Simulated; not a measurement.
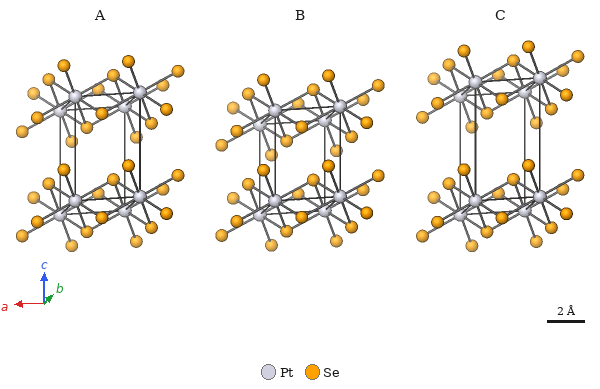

3 geometries from one relaxation of a crystal of PtSe₂ (set up in P-3m1), in shuffled order. The picture is a ball-and-stick view of the cell of the calculation, seen from a free direction.

The run lets cell and atoms move.

Method: Kohn-Sham DFT of a periodic cell, HSE06, built-in PAW. (plane-wave cutoff 420 eV; k-point mesh 6 × 6 × 4; occupations fermi-dirac; smearing width 0.05 eV; no spin polarisation; cell and atoms relaxed; force threshold 0.01 eV/Å; at most 40 steps)

> Put them in the order of the run, from the start to the converged end.

B, A, C. They are steps 0, 4, 17, at +92.7 meV per cell of the calculation, +23.0 meV per cell of the calculation relative to the last. The energy falls by 92.7 meV per cell of the calculation in 14 accepted moves (17 points after the start). The largest force component goes from 0.095 to 0.00016 eV/Å. The pressure goes from 2.81 to −0.01 GPa. At 3 points the geometry stayed and the basis and grid were re-selected for the new cell (energy shift of 8.7 meV per cell of the calculation at most each time). The largest moves relative to the cell, 0.36 Å, are those of Se atoms. Pt stays in place. The volume changes by +29.5 %, with a = b 3.724 → 3.696 Å (−0.8 %), c 5.062 → 6.659 Å (+31.5 %). Some distances before and after: Se–Se 3.321 → 4.584 Å, Pt–Se 2.495 → 2.499 Å. The space group stays P-3m1 (No. 164). The run took 6.2 min on 1 × NVIDIA H100 80GB HBM3 with 2 threads of AMD EPYC 7R13 Processor (Zen 3), with other jobs on the host, peak memory 3.1 GiB.

Limits of the set-up: without a dispersion correction the spacing of layers or molecules that only dispersion holds together is unreliable.
